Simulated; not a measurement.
# Single-point calculation of La$_{2}$MgNi$_{2}$

La$_{2}$MgNi$_{2}$ (P4/mbm, 10 atoms in the cell), computed with DFT, PBE, plane waves, PAW, no spin polarisation.

The structure derives from a Materials Project entry. Figures and captions count atoms from 1; the log counts them from 0 in places.

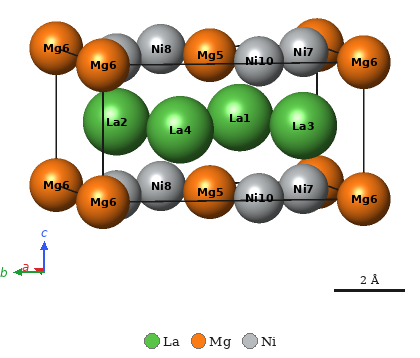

Fig. 1: The structure as given in the input (spheres-only view of the cell of the calculation, seen at an oblique angle; atoms are numbered from 1 in the order of the input). An atom can appear more than once, as a periodic image.

Summary:

| quantity | value |
| --- | --- |
| outcome | converged |
| space group (tolerance 0.01 Å) | P4/mbm (127) |
| electrons treated | 136 |
| free energy | −52209.9619 eV |
| Fermi energy | 11.584 eV |
| gap on the k-point mesh | none (metallic) |
| pressure | −0.04 GPa |
| largest force (length of the vector) | 0.007 eV/Å |
| hardware | 8 threads of Arm Neoverse V1, 24 GiB of memory available, shared host |
| wall time | 8 s (CPU time 61 s) |
| peak memory | 1.5 GiB |

Settings chosen away from the usual ones: scf.occupations.method set to cold (from gaussian); scf.occupations.width set to 0.01 (from 0.05); basis.xc_grid set to 4. These settings are looser than, or depart from, a standard set-up, so the numbers are not reference values for this system. The run has no spin polarisation, so a magnetic state may lie lower.

The input:
```yaml
crystal:
  lattice:
    - [7.6180314522, 0.0, 0.0]
    - [0.0, 7.6180314522, 0.0]
    - [0.0, 0.0, 3.9455072864]
  atoms:
    - { symbol: La, position: [0.8271740375, 0.3271740375, 0.5] }
    - { symbol: La, position: [0.6728259625, 0.8271740375, 0.5] }
    - { symbol: La, position: [0.3271740375, 0.1728259625, 0.5] }
    - { symbol: La, position: [0.1728259625, 0.6728259625, 0.5] }
    - { symbol: Mg, position: [0.5, 0.5, 0.0] }
    - { symbol: Mg, position: [0.0, 0.0, 0.0] }
    - { symbol: Ni, position: [0.6203430916, 0.1203430916, 0.0] }
    - { symbol: Ni, position: [0.8796569084, 0.6203430916, 0.0] }
    - { symbol: Ni, position: [0.3796569084, 0.8796569084, 0.0] }
    - { symbol: Ni, position: [0.1203430916, 0.3796569084, 0.0] }
basis:
  ecutwfc: 420
  xc_grid: 4
kpoints:
  mp_grid: { grid: [4, 4, 8] }
hamiltonian:
  xc: pbe
scf:
  occupations: { method: cold, width: 0.01 }
output:
  forces: true
  eigenvalues: true
  stress: true
```

Launch command:
```bash
dft run input.yaml --threads 8 --pin off --max-ram 14336MiB --backend cpu --events-out ev --progress --plain --runs-dir out
```

Log:
```
Engine: dft, aarch64-unknown-linux-gnu
Pseudopotentials: kind: paw
Pseudopotential: La, paw, valence charge 11, recommended cutoff 420 eV (normal), La.paw
Pseudopotential: Mg, paw, valence charge 10, recommended cutoff 420 eV (normal), Mg.paw
Pseudopotential: Ni, paw, valence charge 18, recommended cutoff 420 eV (normal), Ni.paw
Functional definition: PBE
  parameter kappa = 0.804
  parameter beta = 0.06672455060314922
  exchange = pbe_x(kappa = kappa, mu = beta*pi^2/3)
  correlation = pbe_c(beta = beta)
Crystal: 10 atoms, lattice volume = 228.975 Å³
Basis set: ecut = 420 eV, 4513 PW (Γ), exchange–correlation on 216×216×108 points (64 copies of the dense FFT grid, shifted against one another)
Bands: 82, of which v1, the nominal top of the filled ones, is band 68 counted from 1 (67 counted from 0)
Symmetry: 16 space group operations
Space group: P4/mbm (ITA 127), of the structure as read, at distance tolerance 6.1e-5 Å
k-points: 30 of 128
Non-local potential: La, projectors of the file, l = 0: 3, l = 1: 2, l = 2: 2, l = 3: 3
Non-local potential: Mg, projectors of the file, l = 0: 3, l = 1: 2, l = 2: 1
Non-local potential: Ni, projectors of the file, l = 0: 3, l = 1: 2, l = 2: 3, l = 3: 1
PAW form: soft (Blöchl's): semilocal exchange-correlation on the pseudo side does not see the compensation charge
PAW one-centre angular grid: La, 590 points (default); XC on 64 Gauss nodes
PAW one-centre angular grid: Mg, 110 points (default); XC on 64 Gauss nodes
PAW one-centre angular grid: Ni, 590 points (default); XC on 64 Gauss nodes
Initial density: superposition of atomic densities (neutral atoms: chi_scale 0, normalization atom), corrected by the library's trained network
Initial wavefunctions: pseudopotential atomic-orbital guess
Functional: x = pbe(κ = 0.804, μ = 0.2195149727645171), c = pbe(β = 0.06672455060314922)
SCF iter   1: F=—  HF=-52209.961829 eV  |F-HF|=—  |Δ(HF+E_count)|=         —  Δρ=3.05e-3  dr2=2.85e-2  ethr=1.77e-3  ⟨swp⟩=8.5  Hψ=11039  notcnv=0  defer=17
preconditioner: auto → Resta (q_TF=auto, 2.501 Å⁻¹)  ε∞=9.7  [insulator: Δε(μ)=0.058 eV  Ē_g=7.445 eV  σ=0.010 eV  W_gap=0.82  n_scr=70 (ndim 8)  ℏωp=21.9 eV  f_vac=0.000  D(μ)=20.33/eV (n_scr^D=240)  ε∞_Penn≈9.7]
SCF iter   2: F=—  HF=-52209.964037 eV  |F-HF|=—  |Δ(HF+E_count)|=   2.21e-3  S|Δr|=    0.00e0  Δρ=2.07e-3  dr2=1.67e-2  ethr=2.09e-5  ⟨swp⟩=2.9  Hψ=5199  notcnv=0  defer=240
SCF iter   3: F=—  HF=-52209.962118 eV  |F-HF|=—  |Δ(HF+E_count)|=   1.92e-3  S|Δr|=    0.00e0  Δρ=7.20e-4  dr2=2.89e-3  ethr=1.23e-5  ⟨swp⟩=2.1  Hψ=2532  notcnv=0  defer=150
automatic band count: iteration 3 solves 79 bands in place of 82: the levels show a gap, and the empty bands left out lie too high to hold charge; the band table lists the bands solved (type scf.n_extra_bands for more)
SCF iter   4: F=—  HF=-52209.961691 eV  |F-HF|=—  |Δ(HF+E_count)|=   4.27e-4  S|Δr|=    0.00e0  Δρ=2.79e-4  dr2=2.27e-4  ethr=2.13e-6  ⟨swp⟩=2.1  Hψ=3235  notcnv=0  defer=150
SCF iter   5: F=—  HF=-52209.961660 eV  |F-HF|=—  |Δ(HF+E_count)|=   3.07e-5  S|Δr|=    0.00e0  Δρ=2.14e-4  dr2=9.74e-5  ethr=1.67e-7  ⟨swp⟩=2.1  Hψ=3940  notcnv=0  defer=150
SCF iter   6: F=—  HF=-52209.961904 eV  |F-HF|=—  |Δ(HF+E_count)|=   2.44e-4  S|Δr|=    0.00e0  Δρ=6.66e-5  dr2=9.03e-6  ethr=7.16e-8  ⟨swp⟩=1.9  Hψ=2847  notcnv=0  defer=150
SCF iter   7: F=—  HF=-52209.961903 eV  |F-HF|=—  |Δ(HF+E_count)|=   1.08e-6  S|Δr|=    0.00e0  Δρ=1.64e-5  dr2=7.26e-7  ethr=6.64e-9  ⟨swp⟩=2.2  Hψ=3452  notcnv=0  defer=150
SCF iter   8: F=-52209.961903 eV  HF=-52209.961903 eV  |F-HF|=2.25e-8  |Δ(HF+E_count)|=   9.06e-8  S|Δr|=    0.00e0  Δρ=3.54e-6  dr2=2.46e-8  ethr=7.35e-11  ⟨swp⟩=13.2  Hψ=12338  notcnv=0
SCF 1 converged in 8 iterations: F = -52209.961903 eV  dr2 = 2.46e-8
  greatest PAW one-centre occupation: 1.001 electrons in one spin orbital (limit 2), on the Ni atom at site 9 (counted from 0), in its partial waves of l = 1
SCF converged after 8 iterations
Stability not checked: this state was not tested for a lower state beside it, because cold or Methfessel-Paxton smearing, or corrected tetrahedra, fill the levels in a way that the test cannot read (fill_not_monotonic; see scf.lower_state_search)
Free energy (F): -52209.961903 eV
Harris-Foulkes:  -52209.961903 eV  (|F-HF|=2.25e-8)
Internal energy: -52209.961996 eV  (E = F + TS)
E sigma→0 (E₀):  -52209.961934 eV
Entropy (-TS):   0.000093 eV (0.009 meV/atom)
Fermi energy:    11.584004 eV
--- Per-component energies (eV) ---
  E_band       = -2310.016574
  E_kinetic    = 2061.500269
  E_local      = -24210.294866  (includes V_loc(G=0)·N_el)
  E_nonlocal   = 3133.589948
  E_hartree    = 10126.129367
  E_xc         = -951.633927
  E_vxc        = -1098.409508  (∫ρ·V_xc dr)
  E_paw        = -28789.223967  (= ΣΔE_a)
  E_vpaw       = -2448.690798  (= ΣTr[D̂ρ^β])
  E_aug_tail   = 0.001995  (compensation charges beyond the density's cutoff)
  E_ewald      = -13580.030815
  E_smearing   = 0.000093  (= −TS)
  E_closure    = -0.000000  (closes the sum)
  Σ components = -52209.961903   (vs F -52209.961903, Δ=0.00e0)
--- Forces (eV/Å), atoms counted from 1 ---
  atom   1  La    -0.00318506    -0.00318506     0.00000000
  atom   2  La     0.00318506    -0.00318506     0.00000000
  atom   3  La    -0.00318506     0.00318506     0.00000000
  atom   4  La     0.00318506     0.00318506     0.00000000
  atom   5  Mg     0.00000000     0.00000000     0.00000000
  atom   6  Mg     0.00000000     0.00000000     0.00000000
  atom   7  Ni     0.00496983     0.00496983     0.00000000
  atom   8  Ni    -0.00496983     0.00496983     0.00000000
  atom   9  Ni    -0.00496983    -0.00496983     0.00000000
  atom  10  Ni     0.00496983    -0.00496983     0.00000000
  max |Σ_I F_I| component: 3.12e-17 eV/Å
--- Stress (GPa, compression-positive) ---
       -0.059857       0.000000       0.000000
        0.000000      -0.059857       0.000000
        0.000000       0.000000       0.014062
  P = ⅓ Tr σ = -0.0352 GPa (-0.352 kbar)
--- Band table (eV; the first three rows and the last of 30) ---
  k-point 0: bands = ["-91.1277", "-91.1277", "-91.1245", "-91.1245", "-63.8573", "-63.8573", "-51.5790", "-51.5790", "-51.5756", "-51.5756", "-51.5516", "-51.5515", "-51.5144", "-51.5144", "-51.5064", "-51.5064", "-51.5030", "-51.5030", "-30.6288", "-30.6288", "-30.6046", "-30.6046", "-30.6045", "-30.6045", "-20.7216", "-20.6509", "-20.6476", "-20.6476", "-5.0027", "-4.7306", "-4.6859", "-4.6859", "-4.5146", "-4.2698", "-4.2648", "-4.1876", "-4.1829", "-4.1829", "-4.1721", "-4.1721", "6.2260", "8.7663", "8.7663", "8.7815", "8.8937", "9.0260", "9.1847", "9.3519", "9.3519", "9.3520", "9.5024", "9.8649", "9.9244", "9.9494", "9.9494", "9.9723", "9.9723", "9.9771", "10.1154", "10.1958", "10.1958", "10.4075", "10.4562", "10.4562", "10.8282", "11.0335", "11.3895", "11.7341", "11.7341", "12.2860", "12.3763", "12.7348", "13.0521", "13.0521", "13.2194", "13.4097", "13.4097", "13.4533", "13.6057"]
  k-point 1: bands = ["-91.1277", "-91.1277", "-91.1245", "-91.1245", "-63.8573", "-63.8573", "-51.5791", "-51.5790", "-51.5756", "-51.5756", "-51.5516", "-51.5515", "-51.5144", "-51.5144", "-51.5064", "-51.5064", "-51.5030", "-51.5030", "-30.6290", "-30.6290", "-30.6046", "-30.6046", "-30.6045", "-30.6045", "-20.7154", "-20.6456", "-20.6422", "-20.6422", "-4.9836", "-4.7188", "-4.6732", "-4.6732", "-4.5080", "-4.3675", "-4.2673", "-4.2647", "-4.2647", "-4.2572", "-4.1648", "-4.1648", "6.4763", "8.8259", "8.8812", "8.8833", "8.8833", "8.9929", "9.1030", "9.4033", "9.4482", "9.4482", "9.6080", "9.8185", "9.8967", "9.8967", "9.9310", "9.9656", "10.0369", "10.1179", "10.1179", "10.1773", "10.1773", "10.4466", "10.4649", "10.4649", "10.8381", "11.0187", "11.5068", "11.5068", "11.5359", "12.3814", "12.5769", "12.7084", "12.8875", "12.9412", "12.9412", "13.2691", "13.3559", "13.3648", "13.3648"]
  k-point 2: bands = ["-91.1277", "-91.1277", "-91.1245", "-91.1245", "-63.8573", "-63.8573", "-51.5792", "-51.5791", "-51.5757", "-51.5757", "-51.5516", "-51.5515", "-51.5143", "-51.5143", "-51.5064", "-51.5064", "-51.5030", "-51.5030", "-30.6294", "-30.6294", "-30.6045", "-30.6045", "-30.6045", "-30.6045", "-20.7003", "-20.6326", "-20.6290", "-20.6290", "-4.9368", "-4.6902", "-4.6423", "-4.6423", "-4.5935", "-4.4907", "-4.4549", "-4.4549", "-4.4530", "-4.2388", "-4.1470", "-4.1470", "7.1456", "8.4608", "8.6684", "9.0483", "9.0483", "9.1435", "9.2852", "9.5555", "9.5647", "9.5675", "9.5675", "9.8853", "9.9195", "10.0041", "10.0041", "10.0520", "10.0520", "10.0554", "10.0729", "10.3640", "10.3640", "10.4604", "10.6056", "10.6056", "10.8122", "10.9611", "11.1937", "11.1937", "11.9334", "12.2569", "12.2683", "12.5196", "12.6334", "12.7376", "12.7376", "13.1109", "13.4056", "13.4056", "13.6098"]
  k-point 29: bands = ["-91.1277", "-91.1277", "-91.1245", "-91.1245", "-63.8573", "-63.8573", "-51.5793", "-51.5793", "-51.5759", "-51.5759", "-51.5515", "-51.5515", "-51.5143", "-51.5143", "-51.5064", "-51.5064", "-51.5030", "-51.5030", "-30.6300", "-30.6300", "-30.6045", "-30.6045", "-30.6044", "-30.6044", "-20.6465", "-20.6465", "-20.6105", "-20.6105", "-4.7924", "-4.7924", "-4.7144", "-4.7144", "-4.6712", "-4.6712", "-4.5558", "-4.5558", "-4.4235", "-4.4235", "-4.1823", "-4.1823", "8.1776", "8.1776", "8.3489", "8.3489", "9.4641", "9.4641", "9.7025", "9.7025", "9.9541", "9.9541", "9.9954", "9.9954", "10.0508", "10.0508", "10.0693", "10.0693", "10.1806", "10.1806", "10.3940", "10.3940", "10.4334", "10.4334", "10.6556", "10.6556", "11.1290", "11.1290", "11.3989", "11.3989", "11.4144", "11.4144", "11.7725", "11.7725", "11.8233", "11.8233", "12.5764", "12.5764", "13.6542", "13.6542", "13.8323"]
```
